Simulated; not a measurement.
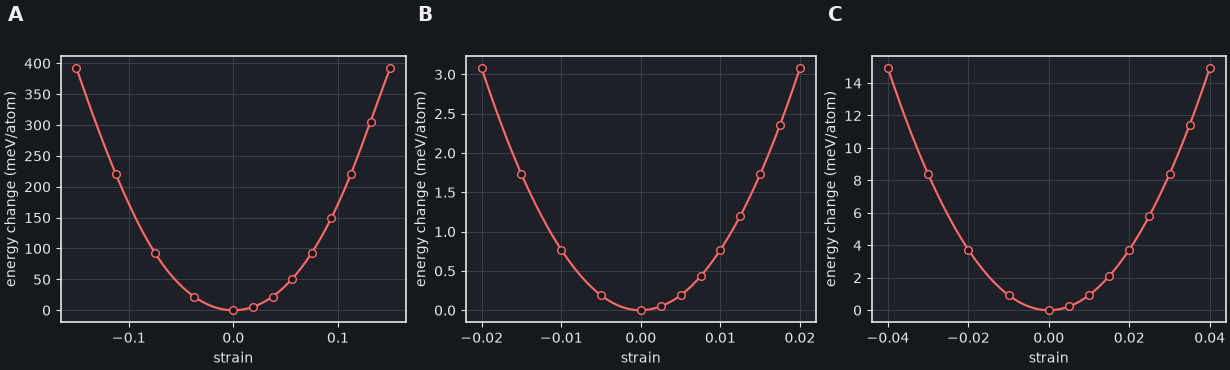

Each panel shows the energy change against strain for one of these solids: AlRu, Pm-3m (No. 221), 13.3 Å³/atom, strain pattern [1, -1, 0, 0, 0, 0]; MoP₄, C2/c (No. 15), 16.3 Å³/atom, strain pattern [0, 0, 0, 0, 0, 1]; TiO₂, P4_2/mnm (No. 136), 10.4 Å³/atom, strain pattern [0, 0, 0, 0, 0, 1].

Method: homogeneous strain of a crystal along one Voigt pattern with engineering shear, fractional coordinates fixed, by plane-wave density functional theory with PAW datasets, free energies less that of the undisturbed cell, pressure positive in compression; scalar-relativistic. Level: r2SCAN, no spin polarisation.

> Which panel belongs to which solid?

A is AlRu (energy change from 0 meV/atom to 392 meV/atom); B is TiO₂ (energy change from 0.00 meV/atom to 3.08 meV/atom); C is MoP₄ (energy change from 0.00 meV/atom to 14.92 meV/atom).

Cost: 27 of the runs behind this (r2SCAN single point; inputs of 2 to 10 atoms) took 12 s to 2.9 min of wall time each (median 49 s), on 1 to 2 threads of various AMD EPYC and Intel Xeon processors. The hosts were shared, and the program was a development build.
